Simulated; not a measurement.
## La3Al: single-point calculation

La3Al (P6₃/mmc, 8 atoms in the cell), computed with DFT PBE, scalar-relativistic, plane waves, PAW, no spin polarisation.

The structure derives from a Materials Project entry. Figures and captions count atoms from 1; the log counts them from 0 in places.

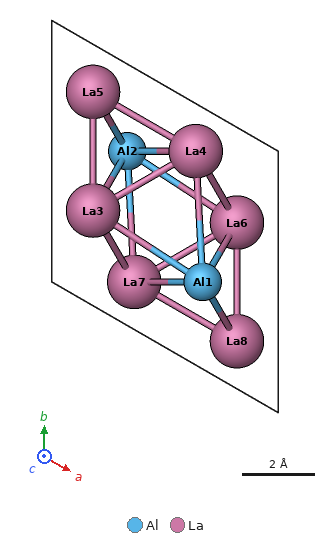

**Figure 1.** The structure (ball-and-stick view of the cell of the calculation, along the c axis; atoms are numbered from 1 in the order of the input). An atom can appear more than once, as a periodic image. Near neighbours in the periodic cell (some may lie outside the picture): Al has 12 La at 3.34 to 3.64 Å; La has 4 Al at 3.34 to 3.64 Å and 6 La at 3.30 to 3.57 Å.

### The input
```yaml
crystal:
  lattice:
    - [7.27482994, 0.0, 0.0]
    - [-3.63741497, 6.30018753, 0.0]
    - [0.0, 0.0, 5.47585413]
  atoms:
    - { symbol: Al, position: [0.6666666667, 0.3333333333, 0.75] }
    - { symbol: Al, position: [0.3333333333, 0.6666666667, 0.25] }
    - { symbol: La, position: [0.182093875, 0.36418775, 0.75] }
    - { symbol: La, position: [0.63581225, 0.817906125, 0.75] }
    - { symbol: La, position: [0.182093875, 0.817906125, 0.75] }
    - { symbol: La, position: [0.817906125, 0.63581225, 0.25] }
    - { symbol: La, position: [0.36418775, 0.182093875, 0.25] }
    - { symbol: La, position: [0.817906125, 0.182093875, 0.25] }
basis:
  ecutwfc: 420
kpoints:
  mp_grid: { grid: [3, 3, 4] }
hamiltonian:
  xc: pbe
scf:
  occupations: { method: gaussian, width: 0.1 }
output:
  forces: true
  stress: true
  eigenvalues: true
```

Command:
```bash
dft run input.yaml --threads 8 --pin off --max-ram 14336MiB --backend cpu --events-out ev --progress --plain --runs-dir out
```

### What the program printed
```
Engine: dft, x86_64-unknown-linux-gnu
Pseudopotentials: kind: paw
Pseudopotential: Al, paw, valence charge 3, recommended cutoff 420 eV (normal), Al.paw
Pseudopotential: La, paw, valence charge 11, recommended cutoff 420 eV (normal), La.paw
Functional definition: PBE
  parameter kappa = 0.804
  parameter beta = 0.06672455060314922
  exchange = pbe_x(kappa = kappa, mu = beta*pi^2/3)
  correlation = pbe_c(beta = beta)
Crystal: 8 atoms, lattice volume = 250.974 Å³
Basis set: ecut = 420 eV, 4867 PW (Γ), exchange–correlation on 100×100×80 points (8 copies of the dense FFT grid, shifted against one another)
Bands: 44, of which v1, the nominal top of the filled ones, is band 36 counted from 1 (35 counted from 0)
Symmetry: 24 space group operations
Space group: P63/mmc (ITA 194), of the structure as read, at distance tolerance 6.3e-5 Å
k-points: 9 of 36
Non-local potential: Al, projectors of the file, l = 0: 2, l = 1: 2, l = 2: 1
Non-local potential: La, projectors of the file, l = 0: 3, l = 1: 2, l = 2: 2, l = 3: 3
PAW form: soft (Blöchl's): semilocal exchange-correlation on the pseudo side does not see the compensation charge
PAW one-centre angular grid: Al, 110 points (default); XC on 64 Gauss nodes
PAW one-centre angular grid: La, 590 points (default); XC on 64 Gauss nodes
Initial density: superposition of atomic densities (neutral atoms: chi_scale 0, normalization atom), corrected by the library's trained network
Initial wavefunctions: pseudopotential atomic-orbital guess
Functional: x = pbe(κ = 0.804, μ = 0.2195149727645171), c = pbe(β = 0.06672455060314922)
SCF iter   1: F=—  HF=-38577.113257 eV  |F-HF|=—  |Δ(HF+E_count)|=         —  Δρ=3.85e-3  dr2=3.55e-2  ethr=1.77e-3  ⟨swp⟩=6.0  Hψ=1931  notcnv=0
preconditioner: auto → Kerker (q_TF=auto, 2.216 Å⁻¹)  [metal: Δε(μ)=0.070 eV  Ē_g=11.233 eV  σ=0.100 eV  W_gap=0.38  n_scr=44 (ndim 8)  ℏωp=18.2 eV  f_vac=0.000  D(μ)=9.85/eV (n_scr^D=82)]
SCF iter   2: F=—  HF=-38577.106810 eV  |F-HF|=—  |Δ(HF+E_count)|=   6.45e-3  Δρ=2.32e-3  dr2=1.31e-2  ethr=4.93e-5  ⟨swp⟩=2.4  Hψ=763  notcnv=0  defer=10
SCF iter   3: F=—  HF=-38577.106778 eV  |F-HF|=—  |Δ(HF+E_count)|=   3.20e-5  Δρ=3.37e-4  dr2=3.85e-4  ethr=1.82e-5  ⟨swp⟩=2.3  Hψ=684  notcnv=0  defer=10
SCF iter   4: F=—  HF=-38577.106787 eV  |F-HF|=—  |Δ(HF+E_count)|=   9.02e-6  Δρ=8.34e-5  dr2=2.61e-5  ethr=5.34e-7  ⟨swp⟩=2.4  Hψ=589  notcnv=0  defer=10
SCF iter   5: F=—  HF=-38577.106750 eV  |F-HF|=—  |Δ(HF+E_count)|=   3.69e-5  Δρ=1.75e-5  dr2=8.99e-7  ethr=3.62e-8  ⟨swp⟩=2.2  Hψ=657  notcnv=0  defer=10
SCF iter   6: F=-38577.106750 eV  HF=-38577.106750 eV  |F-HF|=2.14e-9  |Δ(HF+E_count)|=   8.41e-8  Δρ=3.79e-6  dr2=4.18e-8  ethr=1.39e-10  ⟨swp⟩=13.7  Hψ=2164  notcnv=0
SCF 1 converged in 6 iterations: F = -38577.106750 eV  dr2 = 4.18e-8
  greatest PAW one-centre occupation: 0.972 electrons in one spin orbital (limit 2), on the La atom at site 7 (counted from 0), in its partial waves of l = 0
```

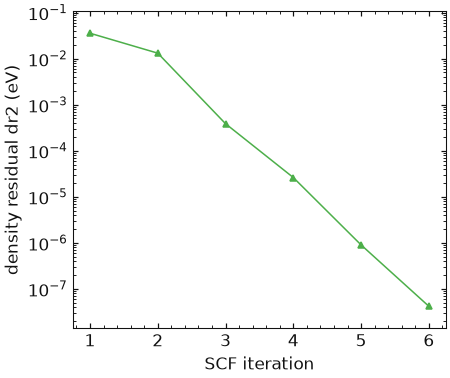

**Figure 2.** Convergence of the self-consistent field: density residual dr2 against the SCF iteration. The residual falls at every step.

```
SCF converged after 6 iterations
Free energy (F): -38577.106750 eV
Harris-Foulkes:  -38577.106750 eV  (|F-HF|=2.14e-9)
Internal energy: -38577.055868 eV  (E = F + TS)
E sigma→0 (E₀):  -38577.081309 eV
Entropy (-TS):   -0.050882 eV (-6.360 meV/atom)
Fermi energy:    10.677805 eV
--- Per-component energies (eV) ---
  E_band       = -251.832829
  E_kinetic    = 1203.343270
  E_local      = -2137.996164  (includes V_loc(G=0)·N_el)
  E_nonlocal   = 590.754107
  E_hartree    = 710.537158
  E_xc         = -915.521062
  E_vxc        = -943.614411  (∫ρ·V_xc dr)
  E_paw        = -33431.205571  (= ΣΔE_a)
  E_vpaw       = -385.391640  (= ΣTr[D̂ρ^β])
  E_aug_tail   = -0.000005  (compensation charges beyond the density's cutoff)
  E_ewald      = -4596.967601
  E_smearing   = -0.050882  (= −TS)
  E_closure    = -0.000000  (closes the sum)
  Σ components = -38577.106750   (vs F -38577.106750, Δ=0.00e0)
--- Forces (eV/Å), atoms counted from 1 ---
  atom   1  Al     0.00000000    -0.00000000     0.00000000
  atom   2  Al    -0.00000000     0.00000000     0.00000000
  atom   3  La     0.00000000    -0.07663763     0.00000000
  atom   4  La     0.06637013     0.03831881     0.00000000
  atom   5  La    -0.06637013     0.03831881     0.00000000
  atom   6  La    -0.00000000     0.07663763     0.00000000
  atom   7  La    -0.06637013    -0.03831881     0.00000000
  atom   8  La     0.06637013    -0.03831881     0.00000000
  max |Σ_I F_I| component: 6.25e-17 eV/Å
--- Stress (GPa, compression-positive) ---
       -0.141933       0.000000       0.000000
        0.000000      -0.141933       0.000000
        0.000000       0.000000      -0.063432
  P = ⅓ Tr σ = -0.1158 GPa (-1.158 kbar)
--- Band table (eV; the first three rows and the last of 9) ---
  k-point 0: bands = ["-22.1943", "-21.9734", "-21.9244", "-21.9244", "-21.8185", "-21.8185", "-6.8495", "-6.4810", "-6.4661", "-6.1766", "-6.1766", "-6.0511", "-6.0511", "-5.9331", "-5.9331", "-5.5649", "-5.3953", "-5.3953", "-5.3116", "-5.0929", "-5.0929", "-5.0233", "-5.0233", "-4.9813", "5.4078", "6.0313", "8.4853", "8.7348", "9.4128", "9.4128", "9.5907", "9.5907", "9.6991", "10.0250", "10.3115", "10.3115", "10.4190", "10.4190", "11.7234", "11.7368", "11.7368", "11.7652", "11.8689", "12.1223"]
  k-point 1: bands = ["-22.1625", "-22.0063", "-21.9088", "-21.9088", "-21.8339", "-21.8339", "-6.8213", "-6.6489", "-6.3497", "-6.3497", "-6.1995", "-6.1982", "-6.1982", "-5.6422", "-5.6422", "-5.4848", "-5.4778", "-5.3448", "-5.3448", "-5.0950", "-5.0950", "-5.0727", "-5.0239", "-5.0239", "5.7758", "5.9735", "8.3881", "9.1418", "9.5921", "9.5921", "9.6171", "9.8904", "9.8904", "9.9712", "9.9712", "10.1041", "10.3562", "10.3562", "11.6471", "11.6471", "11.6700", "11.8387", "12.0120", "12.0736"]
  k-point 2: bands = ["-22.0850", "-22.0850", "-21.8712", "-21.8712", "-21.8712", "-21.8712", "-6.7522", "-6.7522", "-6.3761", "-6.3761", "-6.3761", "-6.3761", "-5.8406", "-5.8406", "-5.3688", "-5.3688", "-5.3688", "-5.3688", "-5.2844", "-5.2844", "-5.0730", "-5.0730", "-5.0730", "-5.0730", "6.0620", "6.0620", "8.6249", "8.6249", "9.6757", "9.6757", "9.6757", "9.6757", "10.5273", "10.5273", "10.5273", "10.5273", "10.6115", "10.6115", "11.0052", "11.0052", "11.5949", "11.5949", "11.5949", "11.5949"]
  k-point 8: bands = ["-22.0602", "-22.0602", "-21.8976", "-21.8976", "-21.8714", "-21.8714", "-6.4836", "-6.4836", "-6.3655", "-6.3655", "-6.0932", "-6.0932", "-5.9424", "-5.9424", "-5.7793", "-5.7793", "-5.6403", "-5.6403", "-5.1832", "-5.1832", "-5.0659", "-5.0659", "-5.0600", "-5.0600", "6.4602", "6.4602", "8.8508", "8.8508", "9.5857", "9.5857", "9.8261", "9.8261", "10.0882", "10.0882", "10.7284", "10.7284", "10.8701", "10.8701", "11.0390", "11.0390", "11.4566", "11.4566", "12.0713", "12.0713"]
```

### Results in brief

- outcome: converged
- space group (tolerance 0.01 Å): P6₃/mmc (194)
- electrons treated: 72
- free energy: −38577.1068 eV
- Fermi energy: 10.678 eV
- gap on the k-point mesh: none (metallic)
- pressure: −0.12 GPa
- largest force (length of the vector): 0.077 eV/Å
- hardware: 8 threads of Intel Xeon (Granite Rapids), 32 GiB of memory available, shared host
- wall time: 1.1 s (CPU time 5.9 s)
- peak memory: 1.1 GiB
